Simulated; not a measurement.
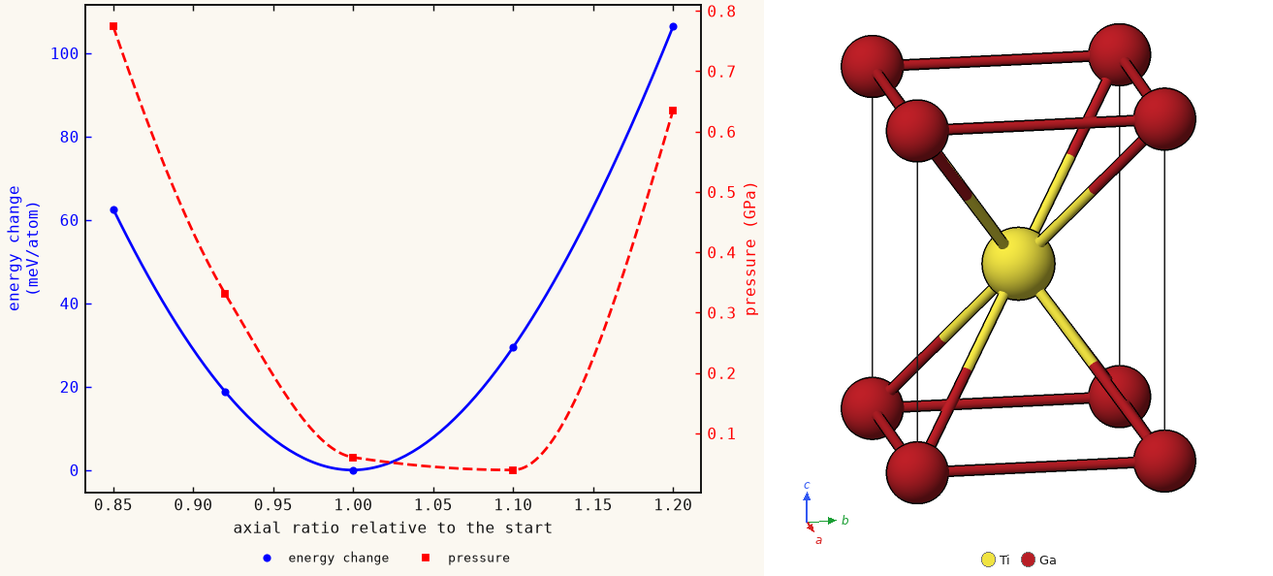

The figure shows the energy change and pressure against relative axial ratio for TiGa, space group P4/mmm (No. 123). The cell is drawn beside the plot.

Starting cell:
```yaml
crystal:
  lattice:
    - [2.81732, 0.00000, 0.00000]
    - [0.00000, 2.81732, 0.00000]
    - [0.00000, 0.00000, 3.96872]
  atoms:
    - { symbol: Ti, position: [0.50000, 0.50000, 0.50000] }
    - { symbol: Ga, position: [0.00000, 0.00000, 0.00000] }
```

Computed with an electronic-structure code: deformation of a crystal at fixed volume, lengths along the axis scaled against those across it, fractional coordinates fixed, by plane-wave density functional theory with PAW datasets, free energies less that of the undisturbed cell, pressure positive in compression; scalar-relativistic. Level: PBE, no spin polarisation.

- wave cutoff: 420 eV
- k mesh: 24×24×16
- occupations: Gaussian
- smearing width: 0.15 eV
- k shift: (0, 0, 0) (mesh steps)
- start: relaxed
- path: tetragonal
- axis direction: (0, 0, 1) (Cartesian unit vector)

**Where is the energy change lowest, and are there other minima?**

The lowest computed point is at relative axial ratio 1.00 (0 meV/atom), and no other minimum shows among the points.

**Read off the course of the pressure.**

It goes from 0.774 GPa at relative axial ratio 0.85 to 0.635 GPa at 1.20, not monotonically, with a low of 0.039 GPa at 1.10.

Limits of the calculation: the atomic fractions, and in a volume scan the shape, are frozen while scaling, which makes layered, chain and framework solids too stiff.

Time and hardware: 5 of the runs behind this (PBE single point; inputs of 2 atoms) took 15 to 16 s of wall time each (median 15 s), on one thread (processor not recorded). The program was a development build.
